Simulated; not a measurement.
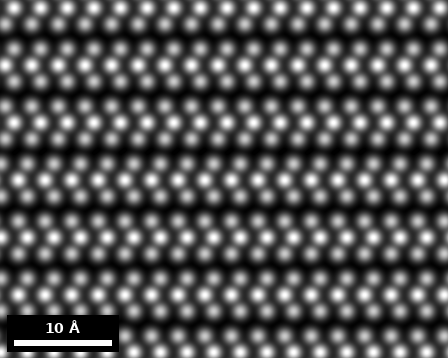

Z-contrast image of MoSe2 (P6_3/mmc, No. 194) along [100]. The image is simulated as a sum over atoms of Z^1.7, blurred by a 1.09 Å probe (no channelling). The probe carries 25 % of its weight in a tail 2.5 times as wide. The display is stretched by a gamma of 0.65; percentages refer to the linear signal.

One planar defect was built into the perfect crystal by geometry alone, without relaxation. Host structure: the geometry relaxed (final pressure about 20 GPa) with DFT, PAW plane waves, r2scan.

Q: Where does the periodic pattern break, and how?

A planar fault (a stacking fault or antiphase boundary) runs horizontally about 16 Å below the top edge. The part above it is shifted along the boundary by 1/2 of the 2.73 Å repeat of the rows (1.4 Å to the right, the same as to the left); both parts keep the same orientation.

The run behind this (6 atoms in its input) took 1.8 min of wall time on 2 threads of Arm Neoverse V1. The host was shared with other jobs. The program was a development build.
